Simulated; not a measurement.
```
CELL_PARAMETERS angstrom
4.66531 0.00000 0.00000
-2.33265 4.04027 0.00000
0.00000 0.00000 22.80776
ATOMIC_POSITIONS crystal
Mg 0.33333 0.66667 0.03831
Si 0.66667 0.33333 0.84158
Mg 0.66667 0.33333 0.96169
Mg 0.00000 0.00000 0.88099
Mg 0.33333 0.66667 0.27815
Si 0.00000 0.00000 0.00000
Mg 0.00000 0.00000 0.11901
Mg 0.66667 0.33333 0.19520
Si 0.33333 0.66667 0.15842
Mg 0.33333 0.66667 0.54559
Sn 0.66667 0.33333 0.32513
Mg 0.66667 0.33333 0.45441
Mg 0.00000 0.00000 0.36950
Mg 0.33333 0.66667 0.80480
Sn 0.00000 0.00000 0.50000
Mg 0.00000 0.00000 0.63050
Mg 0.66667 0.33333 0.72185
Sn 0.33333 0.66667 0.67487
```

Space group P-3m1.

Computed with DFT PBE, scalar-relativistic, plane waves, PAW.

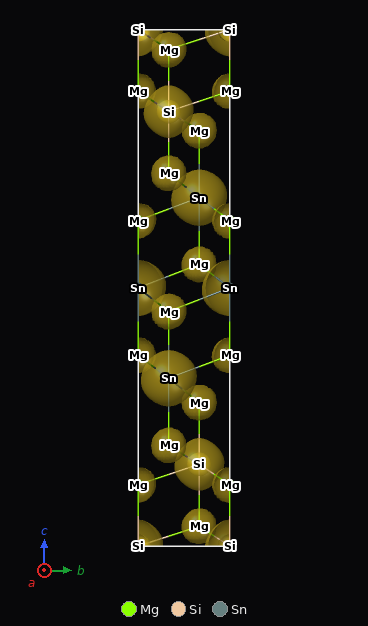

Mg₄SiSn. Isosurface of the valence pseudo-density at 0.3 e/Å³ (yellow), seen along the a axis. Sticks mark near contacts.

Core electrons are frozen (PAW), and the valence fields are smoothed inside the atomic spheres.

What does this surface tell about the bonding?

Answer. At this value the density breaks into separate islands; it holds about 75 % of the electrons treated as valence (semicore included). It bridges none of the near contacts. It is pinched off along the shortest Mg–Si (2.71 Å), Mg–Sn (2.88 Å), Mg–Si (2.82 Å) and Mg–Sn (2.95 Å) contacts. On the grid the lowest density along these lines, outside the cores, is 0.18 e/Å³ (Mg–Si, 2.71 Å), 0.16 e/Å³ (Mg–Sn, 2.88 Å), 0.15 e/Å³ (Mg–Si, 2.82 Å) and 0.15 e/Å³ (Mg–Sn, 2.95 Å).

Does the calculation make it a metal, or give it a gap?

Answer. It has no gap at the Fermi level at this level of theory.

The PBE cell relaxation behind this (18 atoms in its input) needed 6.7 min of wall time on 2 threads of Intel Xeon Platinum 8259CL (Skylake/Cascade Lake), with a peak memory of 1.4 GiB. Command: `dft run input.yaml --threads 2 --pin off --max-ram 5120MiB --backend cpu --events-out ev --progress --plain --runs-dir out`. The host was shared, and the program was a development build.
